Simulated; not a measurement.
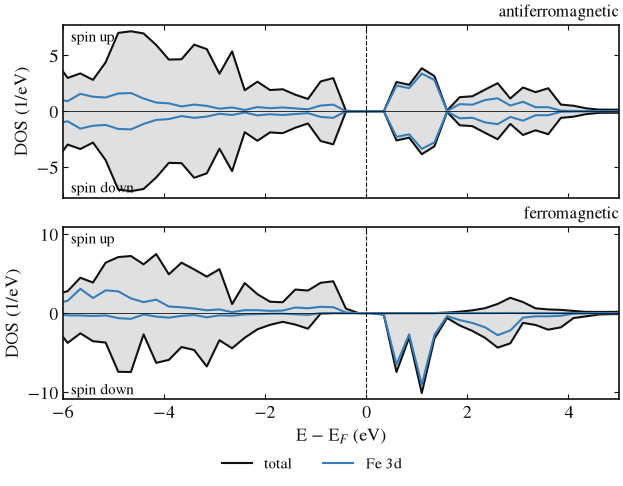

Spin-resolved densities of states of FeAgO₂, space group P6_3/mmc (No. 194), 8 atoms in the cell, a database entry, rescaled, in two magnetic states on the same cell (spin down negative; each from its own Fermi level). Level of theory: DFT with r2SCAN, PAW plane waves, spin-polarised, 9×9×2 k mesh, 500 eV cutoff.

### How does the magnetic order change the electronic structure?

Antiferromagnetic: net moment 0.0 μB, local moments 9.8 μB in all, gap 0.94 eV; ferromagnetic: net moment 10.0 μB, local moments 10.0 μB in all, gap 0.77 eV.

### Which of these states is lowest in energy?

The two lowest lie within 2 meV an atom, the antiferromagnetic one lower, which is too close to call at this level.

Time and hardware: of two timed runs behind this (inputs of 8 atoms), the shorter took 5.9 min of wall time and the longer 6.7 min, on one thread (processor not recorded). The program was a development build.
